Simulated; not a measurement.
Geometry relaxation of Al2As2H (part 4 of 4)

Al2As2H (slab, 10 atoms in the cell); DFT PBEsol, scalar-relativistic, plane waves, PAW, no spin polarisation; cutoff 420 eV, 7×5×1 k-mesh, Gaussian smearing of 0.05 eV. The structure derives from an entry of the Crystallography Open Database. The input holds or restrains some coordinates. It belongs to a series of runs on one base structure; here: H2 put at a hollow Al-As-Al site.

Geometry of the input (Å; fractional positions):
```
4.0125  0.0000  0.0000
0.0000  5.6746  0.0000
0.0000  0.0000  25.0188
Al 0.5000  0.5000  0.3397
As 0.0000  0.2500  0.3397
Al 0.0000  0.0000  0.4199
As 0.5000  0.7500  0.4199
Al 0.5000  0.5024  0.5037
As 0.0000  0.2549  0.5004
Al 0.0000  -0.0744  0.5609
As 0.5000  0.7192  0.5886
H  0.5000  0.1902  0.5734
H  0.4885  0.3221  0.5734
```

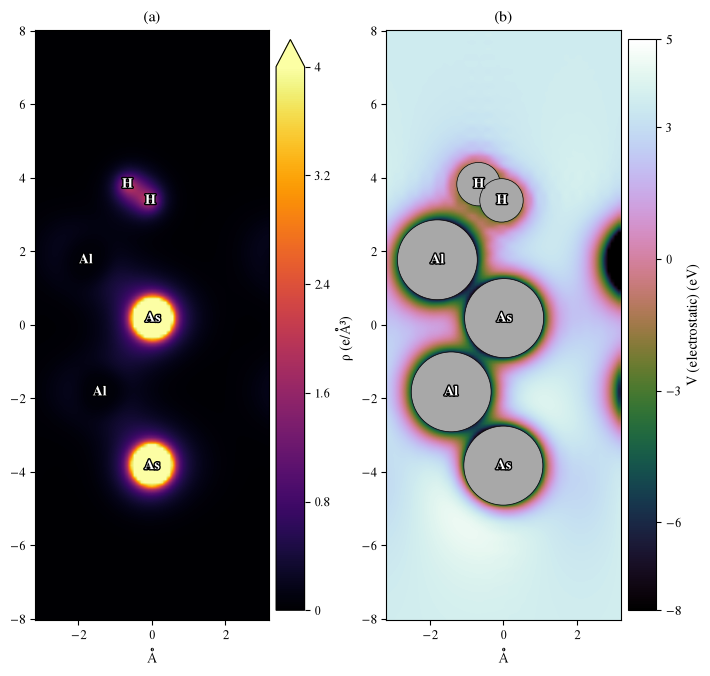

*(a) valence charge density (pseudo); (b) electrostatic potential (local pseudopotential plus Hartree) felt by an electron on the (100) plane of the calculation cell, a cut from vacuum to vacuum. Grey discs, where drawn, cover atomic cores.*

Atoms in the plane: As, Al and H. H–H (0.77 Å): ρ is about 1.7 e/Å³ halfway. Al–As (2.41 Å): ρ is about 0.5 e/Å³ halfway. Al–As (2.46 Å): ρ is about 0.44 e/Å³ halfway. The density dies away to nearly zero in the vacuum. In a PAW calculation such maps are meaningful between the atoms, not at the nuclei.

The PBEsol relaxation behind this (10 atoms in its input) took 8.5 min (wall time) on 4 threads of Intel Xeon Platinum 8259CL (Skylake/Cascade Lake), with a peak memory of 1.3 GiB. Launch command: `dft run input.yaml --threads 4 --pin off --max-ram 10240MiB --backend cpu --events-out ev --progress --plain --runs-dir out`. The host was shared, and the program was a development build.
